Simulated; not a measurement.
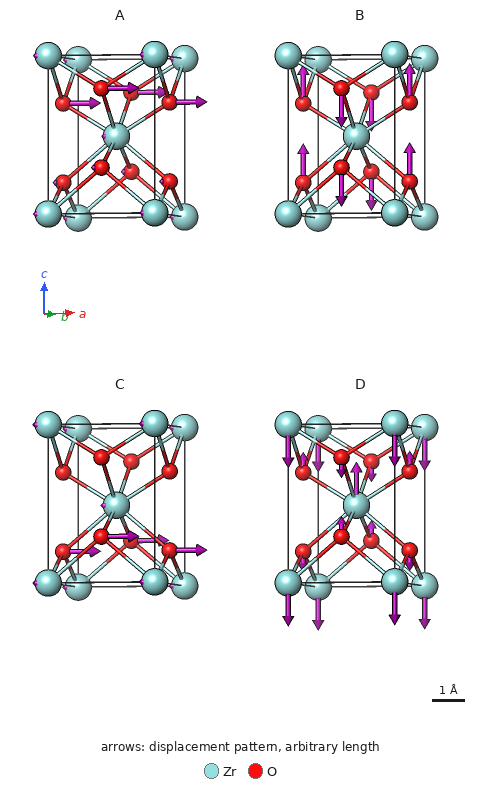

Four optical modes of solid ZrO2 relaxed at 8 GPa at the zone centre, in no order (one member of each degenerate set). The purple arrows are the displacements of the atoms (eigenvector over the root of the mass), of arbitrary overall length and sign. A ball-and-stick model of the cell of the calculation, seen from a free direction.

Theory: DFT PBEsol, scalar-relativistic, plane waves, PAW. (plane-wave cutoff 420 eV; k-point mesh 6 × 6 × 6; occupations fixed; target pressure 8 GPa; no spin polarisation)

Frequencies are those without the non-analytic (LO–TO) term.

**Order them from the lowest to the highest frequency (imaginary ones first).**

C (168 cm⁻¹), B (254 cm⁻¹), D (334 cm⁻¹), A (443 cm⁻¹). C, E_u: All motion is along a; the kinetic energy is shared as O 85 %, Zr 15 %. B, A₁g: The Zr atoms stay at rest; all motion is along c; atoms of one kind move against one another, with no net shift of their sublattice. D, B₁g: All motion is along c; atoms of one kind move against one another, with no net shift of any sublattice; the kinetic energy is shared as Zr 94 %, O 6 %. A, E_u: All motion is along a; it stretches short O–Zr bonds (2.07 Å); the kinetic energy is shared as O 89 %, Zr 11 %.

Time and hardware: the PBEsol phonon run behind this needed 70 s (wall time) on one thread of AMD EPYC 9R45 (Zen 5), with a peak memory of 1.3 GiB. The command was `dft run input.yaml --threads 1 --pin off --max-ram 3072MiB --backend cpu --events-out ev --progress --plain --runs-dir out`. The host was shared, so the time is rough. The program was a development build.
